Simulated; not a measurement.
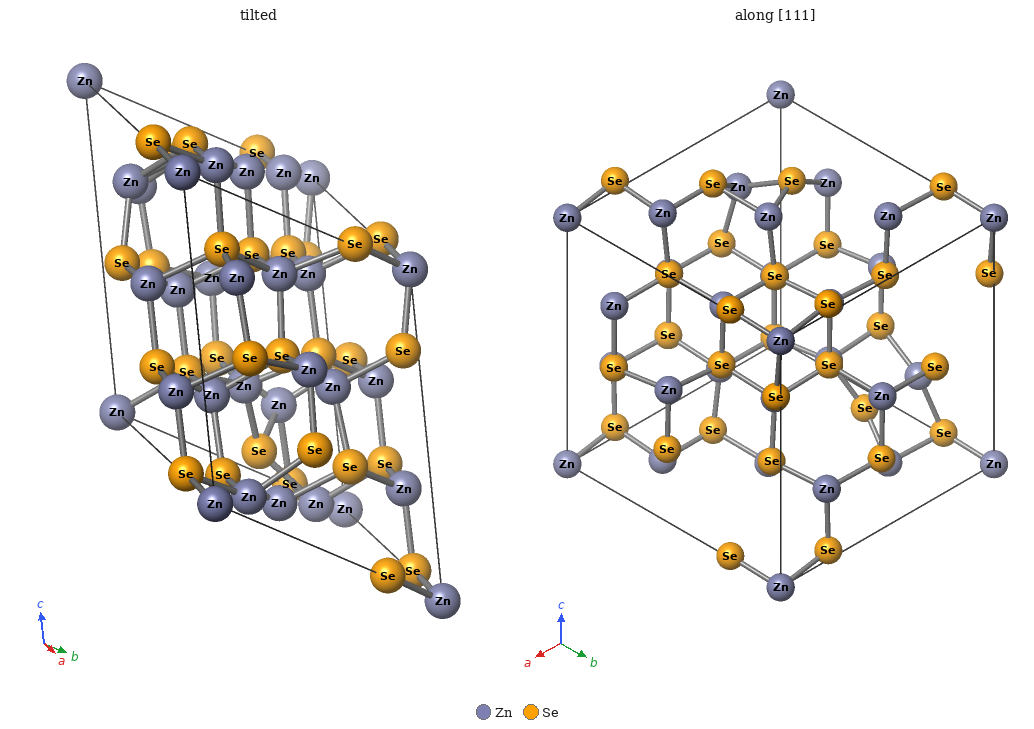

Ball-and-stick drawing of the structure, looking slightly off an axis and along [111]. Atoms at the boundary of the simulation cell (the box) are drawn once for each face, edge or corner they touch. Cell: a = 9.928 Å, b = 9.928 Å, c = 9.928 Å, α = 109.47°, β = 109.47°, γ = 109.47°.

Chemical formula Zn16Se17. It has 33 atoms to the cell (16 Zn, 17 Se).

Origin of the cell: a structure listed in the Materials Project, repeated into a supercell with a point defect put in. The atoms were relaxed in a fixed cell with DFT PBE, scalar-relativistic, plane waves, PAW.

The PBE relaxation behind this (33 atoms in its input) needed 15 min of wall time on 4 threads of Intel Xeon at 2.5 GHz (Skylake/Cascade Lake), with a peak memory of 3.9 GiB. The host was shared, and the program was a development build.
